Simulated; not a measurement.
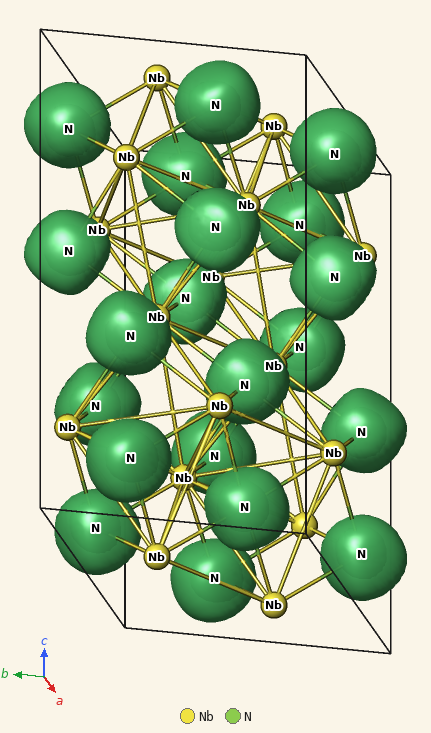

Figure 1: Nb₅N₆. Isosurface of the ELF at 0.75 (green), seen at an oblique angle. Core shells and regions of very low density are left out. Sticks mark near contacts.

Space group P6₃/mcm; a cell that goes back to a database of computed crystals (as listed there, or changed since), not necessarily the ambient phase; started from the database_193 prototype, which need not be the ambient phase.

All numbers below come from DFT PBE, scalar-relativistic, plane waves, PAW.

In a PAW calculation such maps are meaningful between the atoms, not at the nuclei.

The calculation's input:

```
crystal:
  lattice:
    - [5.2235133822, 0.0, 0.0]
    - [-2.6117566911, 4.523695286, 0.0]
    - [0.0, 0.0, 10.4237443704]
  atoms:
    - { symbol: Nb, position: [0.3333333333, 0.6666666667, 0.5] }
    - { symbol: Nb, position: [0.6666666667, 0.3333333333, 0.0] }
    - { symbol: Nb, position: [0.6666666667, 0.3333333333, 0.5] }
    - { symbol: Nb, position: [0.3333333333, 0.6666666667, 0.0] }
    - { symbol: Nb, position: [0.6754181989, 0.0, 0.75] }
    - { symbol: Nb, position: [0.6754181989, 0.6754181989, 0.25] }
    - { symbol: Nb, position: [0.0, 0.3245818011, 0.25] }
    - { symbol: Nb, position: [0.0, 0.6754181989, 0.75] }
    - { symbol: Nb, position: [0.3245818011, 0.3245818011, 0.75] }
    - { symbol: Nb, position: [0.3245818011, 0.0, 0.25] }
    - { symbol: "N", position: [0.339701927, 0.339701927, 0.3775167218] }
    - { symbol: "N", position: [0.660298073, 0.0, 0.3775167218] }
    - { symbol: "N", position: [0.0, 0.660298073, 0.3775167218] }
    - { symbol: "N", position: [0.0, 0.339701927, 0.8775167218] }
    - { symbol: "N", position: [0.660298073, 0.0, 0.1224832782] }
    - { symbol: "N", position: [0.660298073, 0.660298073, 0.8775167218] }
    - { symbol: "N", position: [0.339701927, 0.0, 0.8775167218] }
    - { symbol: "N", position: [0.660298073, 0.660298073, 0.6224832782] }
    - { symbol: "N", position: [0.0, 0.339701927, 0.6224832782] }
    - { symbol: "N", position: [0.0, 0.660298073, 0.1224832782] }
    - { symbol: "N", position: [0.339701927, 0.0, 0.6224832782] }
    - { symbol: "N", position: [0.339701927, 0.339701927, 0.1224832782] }
basis:
  ecutwfc: 420
kpoints:
  mp_grid: { grid: [12, 12, 4] }
hamiltonian:
  xc: pbe
scf:
  occupations: { method: gaussian, width: 0.1 }
output:
  forces: true
  stress: true
  eigenvalues: true
  write_density: true
  write_potential: true
  elf: true
  volumetric_format: npy
relax:
  adjacent_minimum: "off"
  f_tol: 0.01
  max_steps: 80
  cell: { stress_tol: 0.05 }
```

Launched as:

```sh
dft run input.yaml --threads 1 --pin off --max-ram 2560MiB --backend cpu --events-out ev --progress --plain --runs-dir out
```

Below, planes, directions and counts refer to the conventional cell (a = 5.23 Å, b = 5.23 Å, c = 10.41 Å, α = 90.00°, β = 90.00°, γ = 120.00°).

The fields are those of the relaxed geometry.

> What do the ELF domains correspond to?

The surface consists of twelve regions wrapped around N (the valence shell of each), counted in one cell of 22 atoms. Any copies at cell faces, edges or corners count once. Along the contacts the grid gives the following. Nb–N (2.15 Å): the ELF peaks at about 0.80 in the valence shell of N, 0.6 Å from its nucleus, and drops to about 0.20 between the two atoms: no shared electron pair shows on this line. Nb–Nb (2.94 Å): the ELF is about 0.25 at the midpoint (no localised pair shows between them).

> Metal or insulator at this level of theory?

It has no gap at the Fermi level in this calculation; for some compounds with open d or f shells that is a failure of the functional, or of the magnetic order tried, and not a property.

The PBE cell relaxation behind this (22 atoms in its input) took 8.1 min (wall time) on one thread of Arm Neoverse V1, with a peak memory of 1.3 GiB. The host was shared, and the program was a development build.
